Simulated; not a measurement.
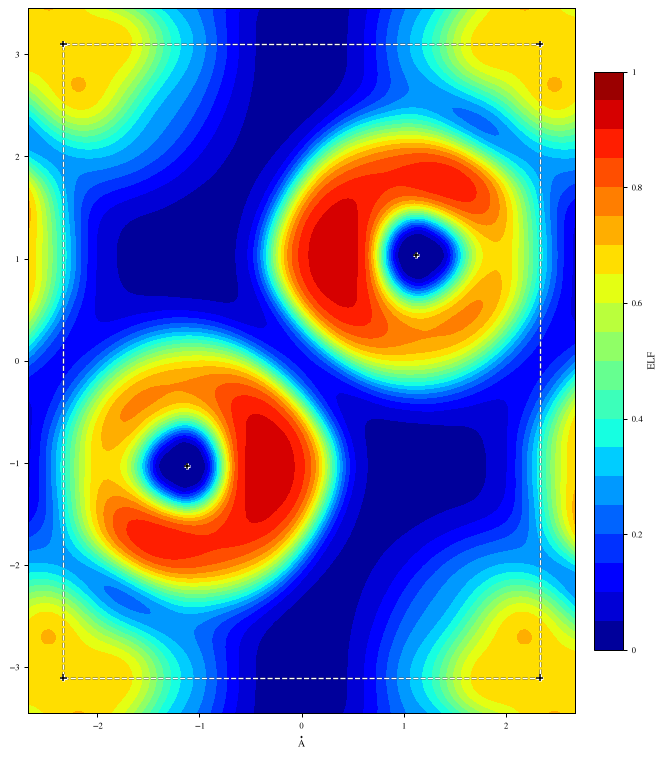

The electron localisation function on a plane through atoms (crosses mark nuclei in the plane).

These are results of DFT PBE+D3(BJ), scalar-relativistic, plane waves, PAW, not measurements.

Candidates:
A. LaN (slab), a = 3.52 Å, b = 3.52 Å, c = 28.00 Å, α = 90.00°, β = 90.00°, γ = 90.00°. 
B. PtS2, a = 3.58 Å, b = 3.58 Å, c = 4.66 Å, α = 90.00°, β = 90.00°, γ = 120.00°. Space group P-3m1.
C. LaBi (slab), a = 4.53 Å, b = 4.53 Å, c = 28.00 Å, α = 90.00°, β = 90.00°, γ = 90.00°. 

> Which candidate gave the map?

Candidate B: PtS2 on the (110) plane of the conventional cell, which holds Pt and S. Pt–S (2.39 Å): the ELF peaks at about 0.90 in the valence shell of S, 0.8 Å from its nucleus, and is about 0.45 at the midpoint.

Timing: 3 timed runs behind this (inputs of 2 to 3 atoms) needed 8.6 to 97 s of wall time each, on 2 to 8 threads of Arm Neoverse N1 or Intel Xeon 6975P-C (Granite Rapids). The hosts were shared, and the program was a development build.
